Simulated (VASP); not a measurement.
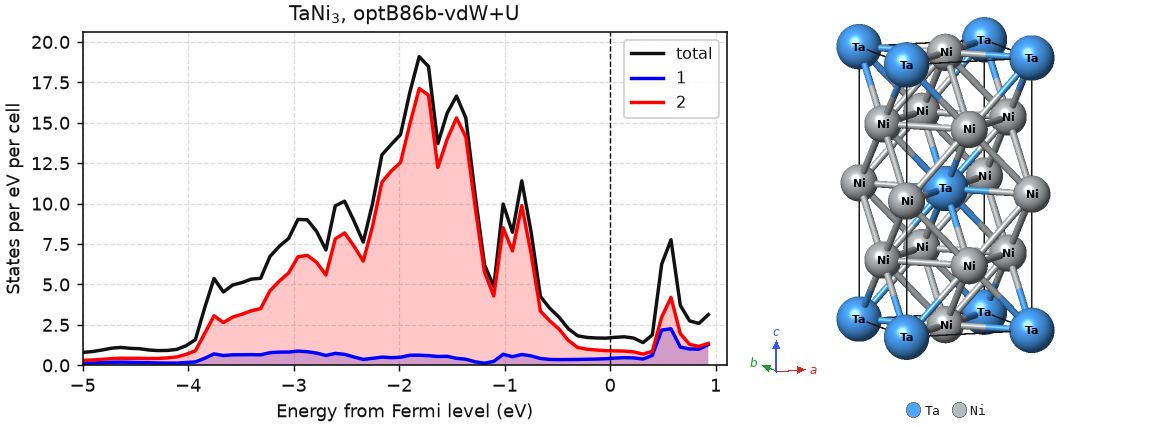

Density of states, beside the structure. Energies are counted from the Fermi level. The partial curves are projected inside the PAW spheres; the rest of the total lies in parts that aren't drawn and between the spheres.

System: TaNi$_{3}$, space group I4/mmm (No. 139), 4 atoms in the primitive cell, volume scaled by a factor 1.25; a = 3.907 Å, c = 8.031 Å (tetragonal axes).

Level of theory: optB86b-vdW, Ni d U = 6.2 eV, J = 0.9 eV, Ta d U = 3.5 eV, J = 0.9 eV, VASP PAW PBE potentials, release 64 (Ta_pv, Ni), collinear spin, antiferromagnetic start that ends with little or no moment, no spin-orbit coupling, 10×10×10 k mesh in the self-consistent step, 520 eV cutoff, Fermi-Dirac smearing of 0.05 eV; code VASP.

> The numbered curves are projections. Which is which? The candidates: Ni, Ta.

1 is Ta; 2 is Ni.

> Metal or insulator, and how many states lie at the Fermi level?

It is a metal. The density of states at the Fermi level is about 1.7 per eV and cell (mean within 0.25 eV), or 0.43 per atom.

The density of states was taken on a 15×15×15 mesh with the tetrahedron method. The PAW data sets were made with another functional. Spin-orbit coupling is left out, which matters for Ta.

Run time: the VASP run behind this (4 atoms in its input) needed 15 min of wall time on one MPI rank of Intel Xeon Platinum 8488C (Sapphire Rapids). Command: `mpirun -np 1 vasp_std > vasp.out`. The host was shared, so the time is rough.
